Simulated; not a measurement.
System: MgO₂, space group R-3m (No. 166), 3 atoms in the primitive cell, relaxed with r2SCAN; unstrained, a = 3.157 Å, c = 10.386 Å (hexagonal axes). The cell is strained along x with the other two lengths held, and the atoms are relaxed again with r2SCAN. Points keep the names of the unstrained cell; those that the strain makes unlike carry their reduced coordinates. Method: HSE06, built-in PAW set, no spin polarisation, no spin-orbit coupling, 6×6×6 k mesh, 420 eV cutoff, fixed occupations.

At 0 % the lowest conduction levels at the points plotted lie 4.75 eV (Z), 6.17 eV (F (½ 0 ½)/(0 ½ ½)), 6.17 eV (F (½ ½ 0)) and 6.77 eV (Γ) above the valence top at Z.

**How does each level move from −0.42 % to +0.73 %?**

Z stays within 0.03 eV, F (½ 0 ½)/(0 ½ ½) falls by 0.05 eV, F (½ ½ 0) rises by 0.04 eV and Γ falls by 0.10 eV. Unstrained, the F points are equivalent. At +0.73 % the lowest conduction level is 6.12 eV at F (½ 0 ½)/(0 ½ ½) and 6.18 eV at F (½ ½ 0) above the valence top, a splitting of 0.06 eV, or 82 meV for each 1 % of strain on average. The lowest is the one at Z, over the whole range, so among these points the gap stays direct.

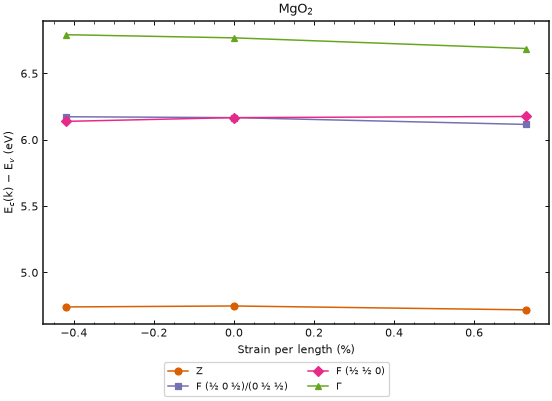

Lowest conduction level at each named k point, counted from the valence-band top at Z.

| strain | Z (eV) | F (½ 0 ½)/(0 ½ ½) (eV) | F (½ ½ 0) (eV) | Γ (eV) |
| --- | --- | --- | --- | --- |
| −0.42 % | 4.74 | 6.17 | 6.14 | 6.79 |
| 0 % | 4.75 | 6.17 | 6.17 | 6.77 |
| +0.73 % | 4.72 | 6.12 | 6.18 | 6.69 |

The strain splits the twofold valence top at Z, and levels count from its highest part. The PAW data sets were made with another functional. The cell comes from a database of computed structures, and whether it is the stable form of this composition wasn't checked.

Run times: 3 timed runs behind this (HSE06 single point; inputs of 3 atoms) took 19 to 47 s of wall time each, on 4 threads of Arm Neoverse N1 or Arm Neoverse V1. Launch command of the longest: `dft run input.yaml --threads 4 --pin off --max-ram 3686MiB --backend cpu --events-out ev --progress --plain --runs-dir out`. The hosts were shared, so the times are rough. The program was a development build.
